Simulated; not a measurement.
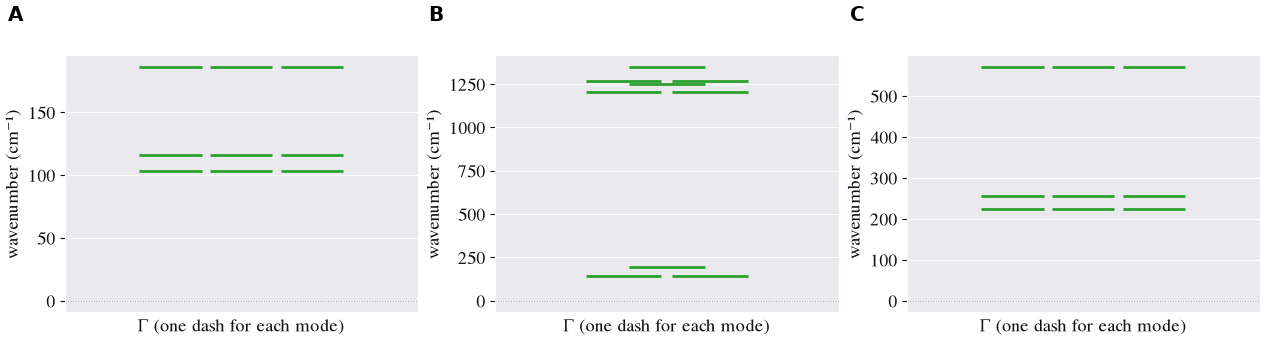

Each panel shows the zone-centre optical phonon frequencies (the three acoustic modes are left out) for one of these solids: InPt₃, Pm-3m (No. 221), 15.9 Å³/atom; TaF₃, Pm-3m (No. 221), 16.6 Å³/atom; ZrH, P4_2/mmc (No. 131), 12.7 Å³/atom.

Calculation: harmonic phonon frequencies at the zone centre with atoms at rest in the given cell, without the long-range term of polar modes, the three translations left out, imaginary frequencies are negative; plane waves with PAW datasets, Γ-centred k mesh. Level: PBEsol, no spin polarisation.

Q: Which panel belongs to which solid?

A: A is InPt₃ (modes from 103.1 to 185.8 cm⁻¹); B is ZrH (modes from 142.6 to 1346.8 cm⁻¹); C is TaF₃ (modes from 222.6 to 569.9 cm⁻¹).

For InPt₃, limits of the calculation: metal sensitive to the k mesh.

For TaF₃, limits of the calculation: metal sensitive to the k mesh.

For ZrH, limits of the calculation: metal sensitive to the k mesh.

Timing: 3 timed runs behind this (PBEsol phonon) took 1.7 to 4.3 min of wall time each, on one thread of Arm Neoverse V1 or Arm Neoverse V2. The hosts were shared, so the times are rough. The program was a development build.
